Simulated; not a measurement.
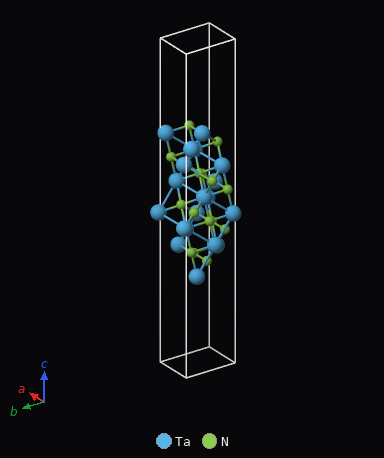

Ball-and-stick drawing of the structure, looking from a general direction. The simulation cell is drawn as a box.

The stoichiometry is TaN. It has 30 atoms to the cell (15 Ta, 15 N). Counting atoms within bonding range gives coordination numbers of Ta 5 to 11 (mean 8.8) and N 4 to 6 (mean 5.5). Some metal-metal contacts may not be counted.

The starting point was a structure based on an entry of the Crystallography Open Database, from which, or from its relaxed cell, a slab was cut. Earlier steps of the study, as a rule a relaxation of our own, may have changed the cell and positions, so they can lie some per cent off the listed ones. The program was used for an electronic-structure calculation on it.

At this level of theory the run's own cell isn't at rest (forces up to 5.4 eV/Å), so its distances can differ from those at equilibrium, the more so the softer the solid.

Time and hardware: the PBEsol single point behind this (30 atoms in its input) took 3.6 min (wall time) on 4 threads of Arm Neoverse V2, with a peak memory of 4 GiB. The host was shared with other jobs. The program was a development build.
